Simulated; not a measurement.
## Electronic structure of Zr3S2 in real space

```
Zr S
1.0
     5.72915    0.00000    0.00000
    -2.86457    4.96159    0.00000
     0.00000    0.00000   10.30409
Zr S
9 6
Direct
  0.99517 0.66667 0.16667
  0.66184 0.00000 0.50000
  0.32850 0.33333 0.83333
  0.33333 0.32850 0.16667
  0.00000 0.66184 0.50000
  0.66667 0.99517 0.83333
  0.67150 0.00483 0.16667
  0.33816 0.33816 0.50000
  0.00483 0.67150 0.83333
  0.33333 0.66667 0.00163
  0.00000 0.00000 0.33496
  0.66667 0.33333 0.66829
  0.33333 0.66667 0.33171
  0.00000 0.00000 0.66504
  0.66667 0.33333 0.99837
```

Space group R32; a cell that goes back to a database of computed crystals (as listed there, or changed since), not necessarily the ambient phase.

Level of theory: DFT PBEsol, scalar-relativistic, plane waves, PAW.

Core electrons are frozen (PAW), and the valence fields are smoothed inside the atomic spheres.

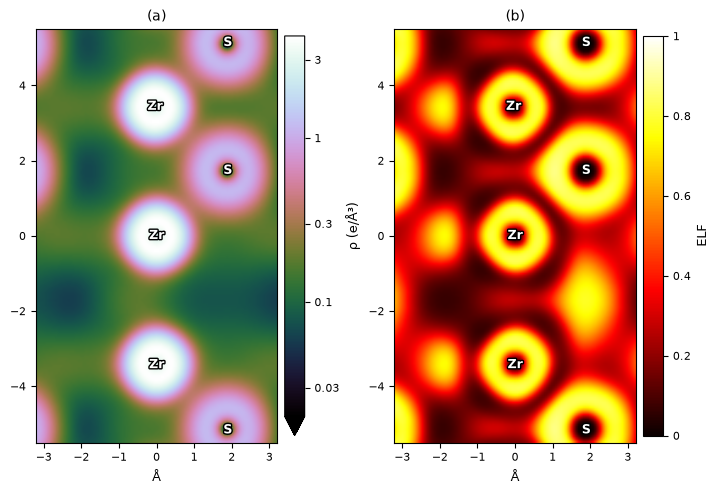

Figure 1. (a) valence charge density (pseudo); (b) electron localisation function on the (100) plane of the conventional cell.

**What do the fields say about this system?**

The section cuts through Zr and S sites. Zr–S (2.57 Å): ρ is about 0.38 e/Å³ halfway; the ELF peaks at about 0.85 in the valence shell of S, 0.8 Å from its nucleus, and is about 0.25 at the midpoint (no localised pair shows between them). Between the atoms the lowest density in this plane is 0.06 e/Å³. The ELF has a maximum of about 0.80 in the space between the atoms, 2.5 Å from six Zr atoms, on no atom or two-centre bond. The features right at Zr lie inside the PAW spheres, where the map follows smoothed inner orbitals and isn't to be read closely.

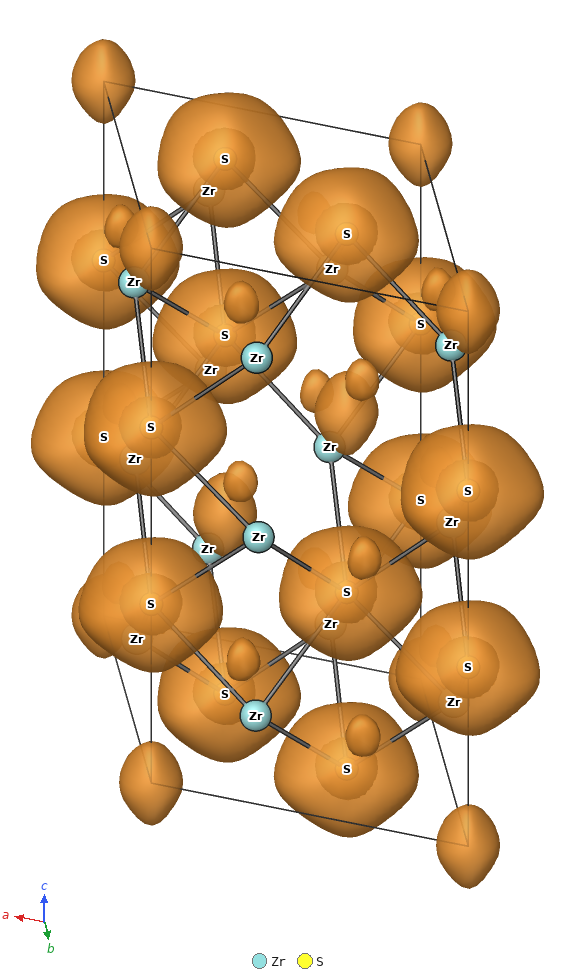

Figure 2. Isosurface of the electron localisation function at 0.65 (orange), seen at an oblique angle. Core shells and regions of very low density are left out. Sticks mark near contacts.

**Describe the localisation domains.**

At this value the surface marks out six regions wrapped around S (the valence shell of each) and twelve pockets between the atoms, centred on no nucleus (multi-centre or interstitial), counted in one cell of 15 atoms. Any copies at cell faces, edges or corners count once.

**Metal or insulator at this level of theory?**

It is gapless in this calculation (a metal or semimetal).

A run of the PBEsol cell relaxation behind this (5 atoms in its input) took 2.1 min (wall time) on one thread of Intel Xeon 6975P-C (Granite Rapids), with a peak memory of 0.75 GiB. Launch command: `dft run input.yaml --threads 1 --pin off --max-ram 2560MiB --backend cpu --events-out ev --progress --plain --runs-dir out`. The host was shared, so the time is rough. The program was a development build.
